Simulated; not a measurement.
# Run report: C, geometry relaxation (part 5 of 5)

Continued. System: C (slab, 15 atoms in the cell). Method: DFT PBEsol, scalar-relativistic, plane waves, PAW, spin-polarised; cutoff 420 eV, 8×7×1 k-mesh, Gaussian smearing of 0.05 eV, collinear spins. The structure derives from an entry of the Crystallography Open Database. The input holds or restrains some coordinates. Forces given for the steps count only the free coordinates. It belongs to a series of runs on one base structure; here: C put at a top C site.

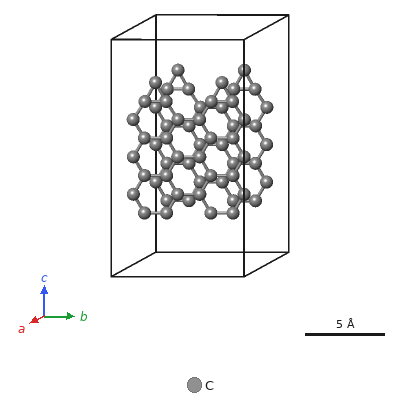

The geometry at step 10 of the log (ball-and-stick view of the 2 × 2 repeat of the cell, with the vacuum cut short, seen slightly off an axis).

The input
```yaml
crystal:
  lattice:
    - [3.8680417881, 0.0, 0.0]
    - [-1.5631267594, 3.9617361864, 0.0]
    - [0.0, 0.0, 26.3767307549]
  atoms:
    - { symbol: C, position: [0.5000811939, 0.333360398, 0.3222537349] }
    - { symbol: C, position: [0.4999188061, 0.666639602, 0.3222537349] }
    - { symbol: C, position: [0.5000811939, 0.833360398, 0.3688650886] }
    - { symbol: C, position: [0.4999188061, 0.166639602, 0.3688650886] }
    - { symbol: C, position: [0.5000811939, 0.333360398, 0.4154764422] }
    - { symbol: C, position: [0.4999188061, 0.666639602, 0.4154764422] }
    - { symbol: C, position: [0.500210653, 0.8343043098, 0.4621059424] }
    - { symbol: C, position: [0.499789347, 0.1656956902, 0.4621059424] }
    - { symbol: C, position: [0.4999380341, 0.3337682741, 0.508702563] }
    - { symbol: C, position: [0.5000619659, 0.6662317259, 0.508702563] }
    - { symbol: C, position: [0.5001081965, 0.8367316848, 0.5554069439] }
    - { symbol: C, position: [0.4998918035, 0.1632683152, 0.5554069439] }
    - { symbol: C, position: [0.5003571239, 0.3549399203, 0.5980110354] }
    - { symbol: C, position: [0.4996428761, 0.6450600797, 0.5980110354] }
    - { symbol: C, position: [0.5003571239, 0.3549399203, 0.6556375856], spin: 2.0 }
basis:
  ecutwfc: 420
kpoints:
  mp_grid: { grid: [8, 7, 1] }
hamiltonian:
  xc: pbesol
scf:
  occupations: { method: gaussian, width: 0.05 }
output:
  forces: true
  eigenvalues: true
  populations: true
  write_density: true
  write_potential: true
  elf: true
  volumetric_format: npy
magnetization:
  spin_polarized: true
relax:
  adjacent_minimum: "off"
  f_tol: 0.03
  max_steps: 70
  constraints: [{ sites: [0, 1, 2, 3, 4, 5] }]
efield:
  axis: 3
  dipole_correction: true
  ramp_width: 0.04
```

Run as:
```bash
dft run input.yaml --threads 2 --pin off --max-ram 5120MiB --backend cpu --events-out ev --progress --plain --runs-dir out
```

Key numbers

| quantity | value |
| --- | --- |
| outcome | converged under the restraints of the input |
| electrons treated | 60 |
| free energy | −3688.5552 eV |
| work function, top face | 7.54 eV |
| work function, bottom face | 6.30 eV |
| Fermi energy | −2.398 eV |
| gap on the k-point mesh | none (metallic) |
| net moment of the cell | −0.46 μB |
| integrated absolute moment | 0.87 μB |
| final volume | 404.20 Å³ |
| work function (upper face) | 7.54 eV |
| largest force (length of the vector) at the end, held atoms and coordinates included | 6.711 eV/Å |
| hardware | 2 threads of Intel Xeon @ 2.90GHz (Ice Lake), 32 GiB of memory available, shared host |
| wall time | 19 min (CPU time 38 min) |
| peak memory | 2.2 GiB |

Remarks

The electronic state found may not be the lowest one. Notes on the run: the exchange-correlation potential is rough where the density is thin.
